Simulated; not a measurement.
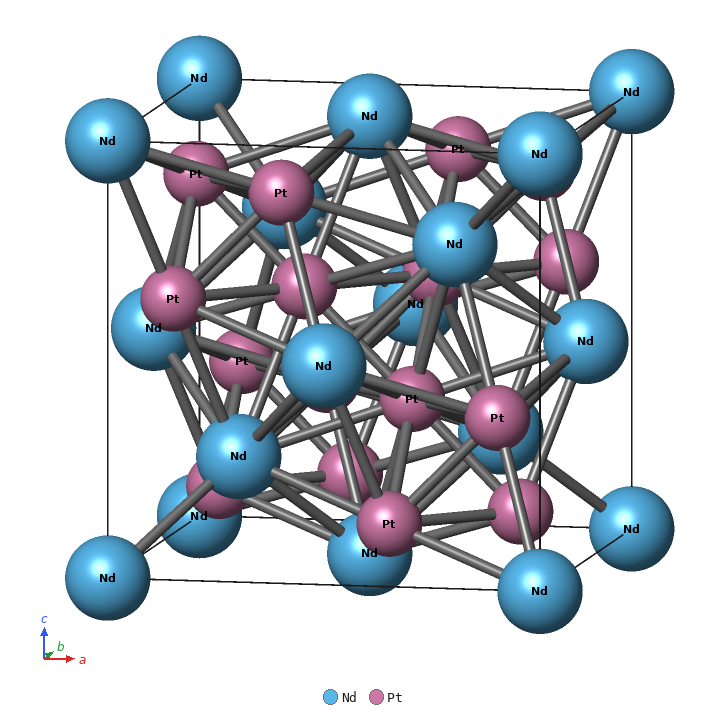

The image is a ball-and-stick drawing of a crystal, viewed slightly off an axis. The edges of the conventional unit cell are marked.

Sticks join Nd–Nd up to 3.65 Å, Nd–Pt up to 3.57 Å, Pt–Pt up to 3.05 Å (cut-off distances).

The composition is NdPt2.

Structure type?

Answer. Cubic Laves phase (C15, MgCu₂ type).

Give the coordination environment of Pt.

Answer. Six Nd and six Pt.

How far does the bonding extend?

Answer. The bonds build a three-dimensional framework.

The cell started as a structure as deposited in the Crystallography Open Database. Earlier steps of the study may have refined or changed the cell and positions. It was the input of a calculation with the program.

At this level of theory the cell isn't at rest (compressed, at 6 GPa), so its distances can differ from those at equilibrium, the more so the softer the solid.

Timing: the run behind this (6 atoms in its input) took 2.5 min (wall time) on 2 threads (processor not recorded). The program was a development build.
